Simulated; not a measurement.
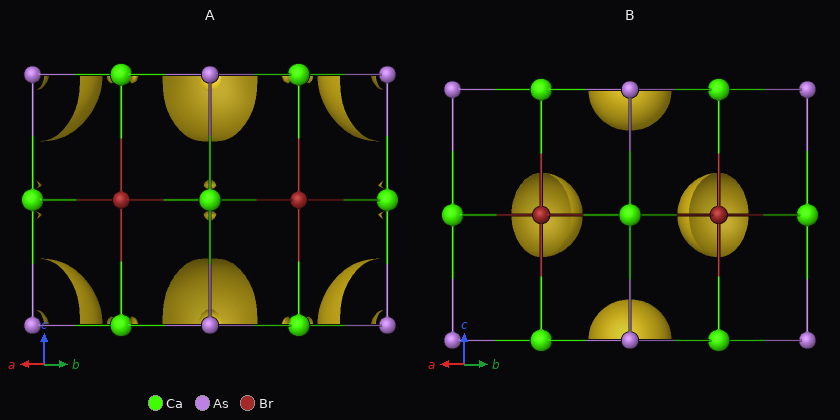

Ca₃AsBr₃: densities of the states in two energy windows, as isosurfaces (each at a level of its own) in the conventional cell.

Space group Pm-3m. The cell comes from a database of computed structures, not from a measurement.

The calculation used DFT r2SCAN, scalar-relativistic, plane waves, PAW.

In a PAW calculation such maps are meaningful between the atoms, not at the nuclei.

```cif
data_structure
_symmetry_space_group_name_H-M 'P 1'
_symmetry_Int_Tables_number 1
_cell_length_a 5.9325
_cell_length_b 5.9325
_cell_length_c 5.9325
_cell_angle_alpha 90.000
_cell_angle_beta 90.000
_cell_angle_gamma 90.000
_cell_volume 208.79
loop_
_atom_site_label
_atom_site_type_symbol
_atom_site_fract_x
_atom_site_fract_y
_atom_site_fract_z
_atom_site_occupancy
Ca1 Ca 0.50000 0.00000 0.00000 1
Ca2 Ca 0.00000 0.50000 0.00000 1
Ca3 Ca 0.00000 0.00000 0.50000 1
As1 As 0.00000 0.00000 0.00000 1
Br1 Br 0.00000 0.50000 0.50000 1
Br2 Br 0.50000 0.00000 0.50000 1
Br3 Br 0.50000 0.50000 0.00000 1
```

The windows, about the valence-band maximum, are −16.26 to −15.90 eV and −0.6 to 0.0 eV. Which panel shows which?

Answer. Panel A: −0.6 to 0.0 eV, the top of the valence band, mainly As 4p (95 %).
Panel B: −16.26 to −15.90 eV, a separate group of bands (semicore or deep states), mainly Br 4s (95 %).
The characters are Löwdin shares on a minimal set of atomic orbitals.

Of two timed runs behind this (inputs of 7 atoms), the shorter took 13 s of wall time and the longer 39 s, on 2 threads of Arm Neoverse N1. Launch command: `dft run input.yaml --threads 2 --pin off --max-ram 4096MiB --backend cpu --events-out ev --progress --plain --runs-dir out`. The hosts were shared, so the times are rough. The program was a development build.
